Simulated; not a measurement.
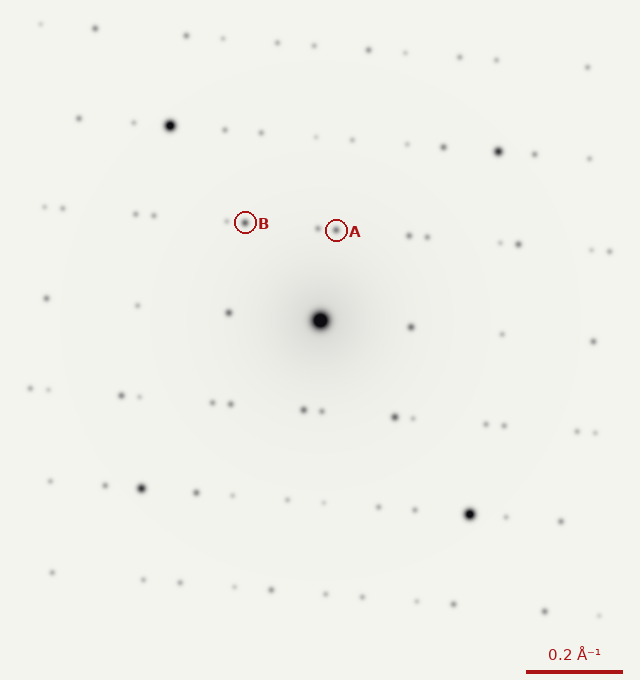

The pattern is a kinematic simulation for 100 kV electrons (no multiple scattering; isotropic B = 0.5 Å²). Two individuals of a reflection twin are superposed (a geometric construction: whether this twin forms is not tested; the second individual is smaller and so fainter). Crystal: In2S3, space group I4_1/amd (No. 141), a = 7.758 Å, c = 33.000 Å, zone axis [201]. Structure: the end point of a relaxation with DFT PBE, scalar-relativistic, plane waves, PAW.

In the first individual spot A is -1 -1 2 and spot B is 0 -2 0.

Q: Find the twin plane.

A: (1-1-2). The spot positions of the combined pattern are mirror-symmetric about the row through 1 -1 -2 (d = 5.206 Å), which both individuals share, while a single individual has only symmetry 2mm without that mirror line. Friedel's law adds the mirror line at right angles, so a twin on (9 11 -18) would give the same picture; the more widely spaced plane was used.

Q: Which other reflections coincide?

A: Within the frame only the reflections of the common row coincide.

Run time: the PBE cell relaxation behind this (40 atoms in its input) took 7.6 min of wall time on 8 threads of Arm Neoverse V2, with a peak memory of 10 GiB. The command was `dft run input.yaml --threads 8 --pin off --max-ram 20480MiB --backend cpu --events-out ev --progress --plain --runs-dir out`. The host was shared with other jobs. The program was a development build.
